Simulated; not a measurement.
```cif
data_structure
_symmetry_space_group_name_H-M 'P 1'
_symmetry_Int_Tables_number 1
_cell_length_a 6.8044
_cell_length_b 6.8044
_cell_length_c 7.2117
_cell_angle_alpha 105.365
_cell_angle_beta 105.365
_cell_angle_gamma 115.998
_cell_volume 259.90
loop_
_atom_site_label
_atom_site_type_symbol
_atom_site_fract_x
_atom_site_fract_y
_atom_site_fract_z
_atom_site_occupancy
Hf1 Hf 0.50000 0.50000 0.50000 1
Hf2 Hf 0.50000 0.50000 0.00000 1
Hf3 Hf 0.00000 0.00000 0.50000 1
Hf4 Hf 0.00000 0.00000 0.00000 1
S1 S 0.54047 0.79286 0.33333 1
S2 S 0.54047 0.79286 0.83333 1
S3 S 0.04047 0.29286 0.33333 1
S4 S 0.04047 0.29286 0.83333 1
S5 S 0.45953 0.20714 0.16667 1
S6 S 0.45953 0.20714 0.66667 1
S7 S 0.95953 0.70714 0.16667 1
S8 S 0.95953 0.70714 0.66667 1
```

Space group P-3m1; a cell that goes back to a database of computed crystals (as listed there, or changed since), not necessarily the ambient phase.

Computed with an electronic-structure code, DFT PBE+D3(BJ), scalar-relativistic, plane waves, PAW.

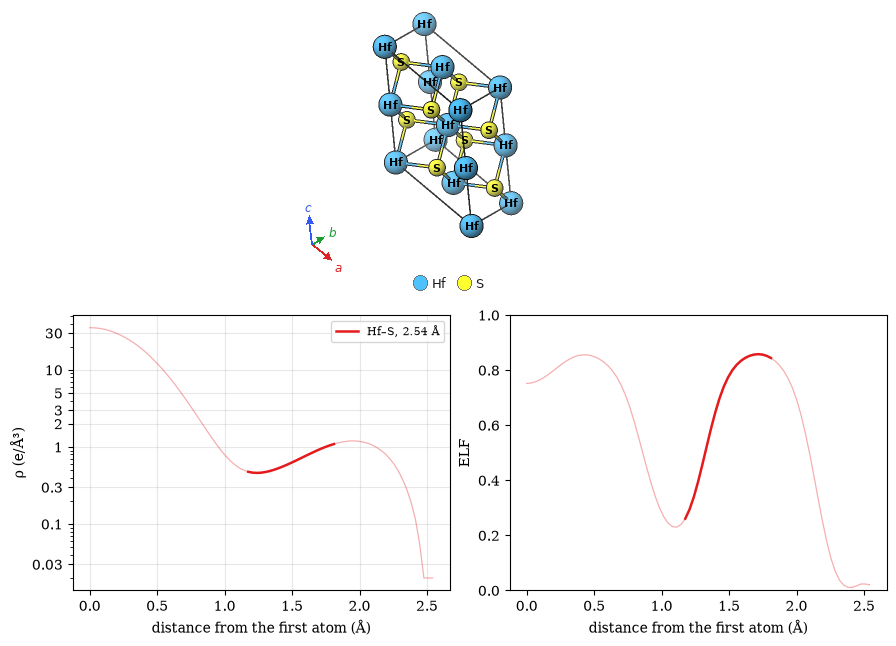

HfS₂. Valence electron density and ELF along straight lines between neighbouring atoms. Thin, pale parts lie inside the atomic spheres. The structure is drawn too.

In a PAW calculation such maps are meaningful between the atoms, not at the nuclei.

Question: What can be read from the curves?

Answer: Hf–S (2.54 Å): ρ is about 0.46 e/Å³ halfway; the ELF peaks at about 0.85 in the valence shell of S, 0.8 Å from its nucleus, and is about 0.40 at the midpoint.

Run time: the PBE+D3(BJ) single point behind this (12 atoms in its input) needed 34 s (wall time) on one thread of AMD EPYC 9R45 (Zen 5), with a peak memory of 1.3 GiB. Launch command: `dft run input.yaml --threads 1 --pin off --max-ram 2560MiB --backend cpu --events-out ev --progress --plain --runs-dir out`. The host was shared with other jobs. The program was a development build.
